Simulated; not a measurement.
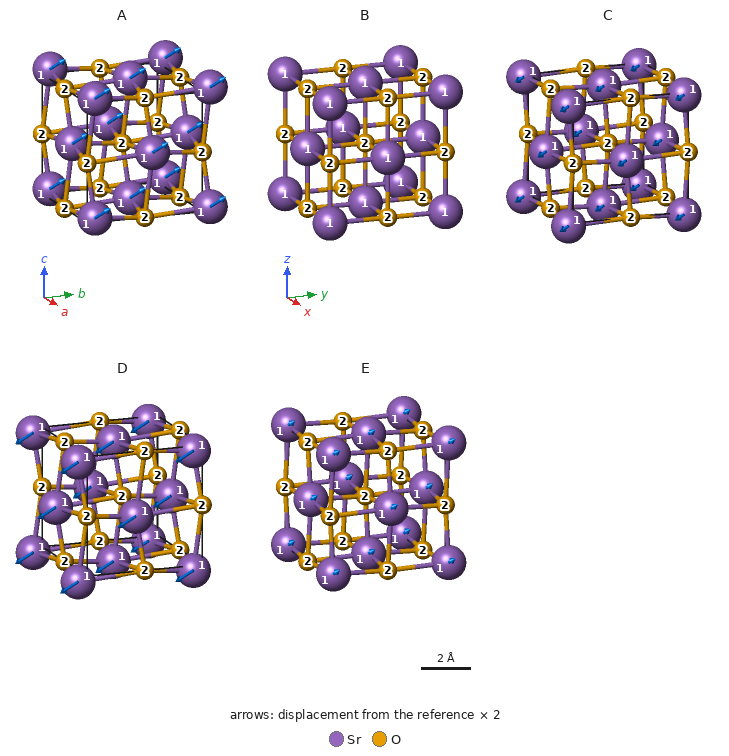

Energy scan for solid SrO (Fm-3m), in which the whole Sr sublattice is shifted rigidly, along Cartesian [1 1 1], all else fixed. A ball-and-stick model of the conventional cell (4 times the calculation's cell), seen slightly off an axis. Blue arrows: displacements from the reference. Lengths and directions refer to the drawn axes.

All numbers below come from an electronic-structure code, DFT PBE, scalar-relativistic, plane waves, PAW. Settings: plane-wave cutoff 420 eV; k-point mesh 8 × 8 × 8; occupations gaussian; smearing width 0.05 eV; no spin polarisation. Energies (free energies at the smearing named) are counted from the cell as listed in its source, which wasn't relaxed.

Order these geometries by energy, lowest first.

Answer. Lowest first: B (the displacement 0.00 Å, 0 meV/cell), E (the displacement 0.1875 Å, 39 meV/cell), C (the displacement −0.25 Å, 70 meV/cell), A (the displacement 0.4375 Å, 229 meV/cell), D (the displacement −0.50 Å, 306 meV/cell). Over the whole scan: the lowest computed point lies at the displacement 0.00 Å (0 meV/cell). The end points stand at 306 meV/cell (−0.50 Å) and 306 meV/cell (0.50 Å). A fit over the points gives a curvature at zero of about 2.2 eV/Å² per cell. The well is symmetric. At the highest point the shortest interatomic distance is 2.32 Å, against 2.57 Å in the reference. The distortion takes the space group from Fm-3m to R3m.

Run times: 9 of the runs behind this (PBE single point; inputs of 2 atoms) took 0.99 to 4 s of wall time each (median 2.7 s), on one thread of Arm Neoverse V1. Launch command: `dft run input.yaml --threads 1 --pin off --max-ram 2560MiB --backend cpu --events-out ev --progress --plain --runs-dir out`. The hosts were shared with other jobs. The program was a development build.
